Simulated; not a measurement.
System: InSe, space group P-6m2 (No. 187).

Starting cell:
```
CELL_PARAMETERS angstrom
4.04733 0.00000 0.00000
-2.02366 3.50509 0.00000
0.00000 0.00000 18.05206
ATOMIC_POSITIONS crystal
In 0.00000 0.00000 0.57739
In 0.00000 0.00000 0.42261
In 0.33333 0.66667 0.92261
In 0.33333 0.66667 0.07739
Se 0.66667 0.33333 0.85300
Se 0.66667 0.33333 0.14700
Se 0.33333 0.66667 0.64702
Se 0.33333 0.66667 0.35298
```

How it was computed, with an electronic-structure code: one atom of a crystal moved along a line, all else fixed, by plane-wave density functional theory with PAW datasets, free energies less that of the undisturbed cell, pressure positive in compression; scalar-relativistic. Level: PBEsol, no spin polarisation.

```csv
setting,value
wave cutoff,420 eV
k mesh,12×12×2
occupations,Gaussian
smearing width,0.05 eV
k shift,"(0, 0, 0) (mesh steps)"
start,as given
moved atom,5
direction,"(0, 1, 0) (Cartesian unit vector)"
```

Predict the energy change, force along the direction (sum over moved atoms) and pressure against displacement. The displacement takes the values −0.1000, −0.0667, −0.0333, 0.0000, 0.0167, 0.0333, 0.0500, 0.0667, 0.0833, 0.1000 Å.

The energy rises on both sides of the starting structure, which is therefore the lowest of these points. The energy change is 0.0274 eV/cell at displacement −0.1000 Å and 0.0232 eV/cell at 0.1000 Å; the lowest computed point is at displacement 0.0000 Å (0.0000 eV/cell), and no other minimum shows. The force along the direction (sum over moved atoms) falls from 0.57 eV/Å at displacement −0.1000 Å to −0.44 eV/Å at 0.1000 Å, and changes sign near 0.000 Å. The pressure goes from −0.741 GPa at displacement −0.1000 Å to −0.748 GPa at 0.1000 Å, not monotonically, with a low of −0.794 GPa at 0.0000 Å. The harmonic force constant k (E = k x²/2 near the start) is 5.05 eV/Å².

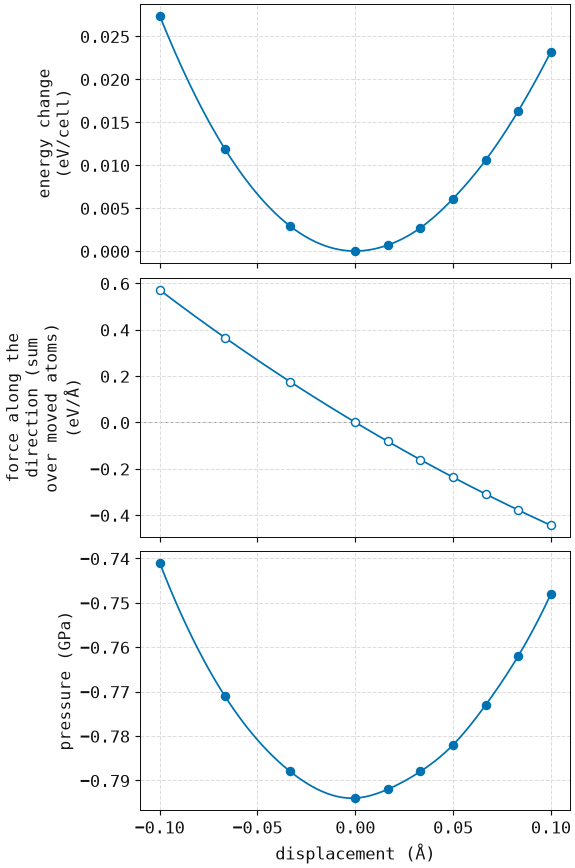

Note: reference crystal is not relaxed.

Run times: 10 of the runs behind this (PBEsol single point; inputs of 8 atoms) needed 35 to 89 s of wall time each (median 62 s), on 2 threads of Intel Xeon at 2.7 GHz. Launch command: `dft run input.yaml --threads 2 --pin off --max-ram 5120MiB --backend cpu --events-out ev --progress --plain --runs-dir out`. The hosts were shared, so the times are rough. The program was a development build.
